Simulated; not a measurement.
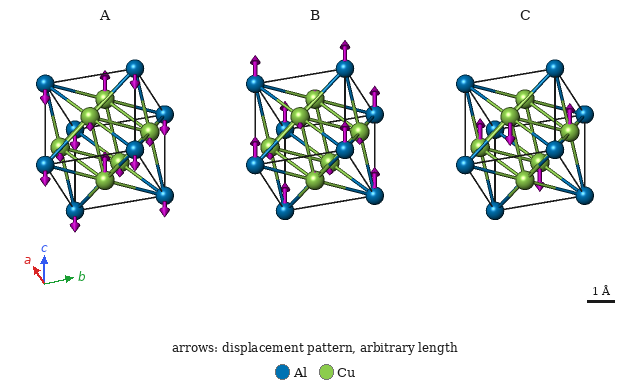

Modes of solid AlCu3 at 0.98 times its rest volume, space group Pm-3m (No. 221), at the zone centre (one member of each degenerate set). Displacements are drawn as purple arrows; their common scale and sign are arbitrary. Style: ball-and-stick. Shown: the cell of the calculation, from a free direction.

These are results of DFT PBEsol, scalar-relativistic, plane waves, PAW, not measurements.

The frequencies depend somewhat on the k-mesh and the smearing.

> Give the symmetry species and the selection rules of each.

A is T₁u, infrared-active by symmetry (207 cm⁻¹). B is T₁u, infrared-active by symmetry (315 cm⁻¹). C is T₂u, silent by symmetry (neither infrared- nor Raman-active) (172 cm⁻¹). The crystal has a centre of inversion, so no mode is both. In a metal the free carriers screen the infrared response.

Run time: the PBEsol phonon run behind this needed 12 min (wall time) on 2 threads of Arm Neoverse V1, with a peak memory of 1.7 GiB. The host was shared, so the time is rough. The program was a development build.
